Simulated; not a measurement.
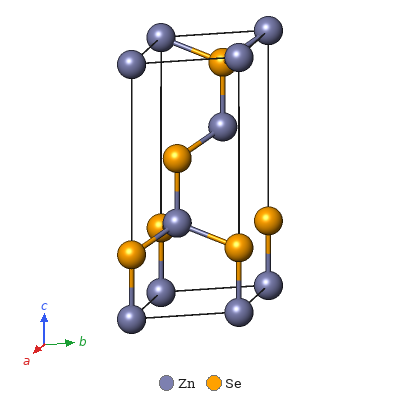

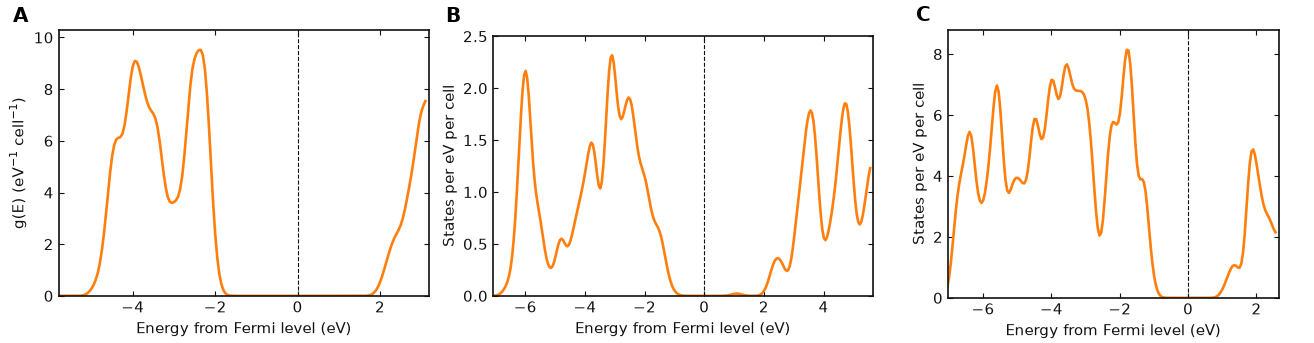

The first picture shows a structure, the second three computed total densities of states of different materials (energies from the Fermi level, put mid-gap where there is a gap; curves built from the levels of the k mesh are broadened by Gaussians of 0.3 to 0.4 eV). The structure was calculated with DFT, HSE06, plane waves, PAW, no spin polarisation.

Which plot belongs to the structure shown?

Answer. B. The structure is ZnSe, space group R3m (No. 160), 2 atoms in the cell, zincblende type, epitaxial (111) strain +2.0%, and the calculation gives a gap of 2.2 eV. The others: A is La2O3, space group P-3m1, 5 atoms in the cell, epitaxial (xy) strain +3.0% (r2SCAN+SOC, gap 3.9 eV); C is Ta2O5, space group Cmmm (No. 65), 7 atoms in the cell, hydrostatic strain +3.0% (PBE, gap 2.1 eV).

Cost: 3 timed runs behind this (inputs of 2 to 7 atoms) took 12 to 26 s of wall time each, on 2 threads of AMD EPYC 7R13 (Zen 3), plus one NVIDIA H100 GPU for 2 of the runs. The hosts were shared with other jobs. The program was a development build.
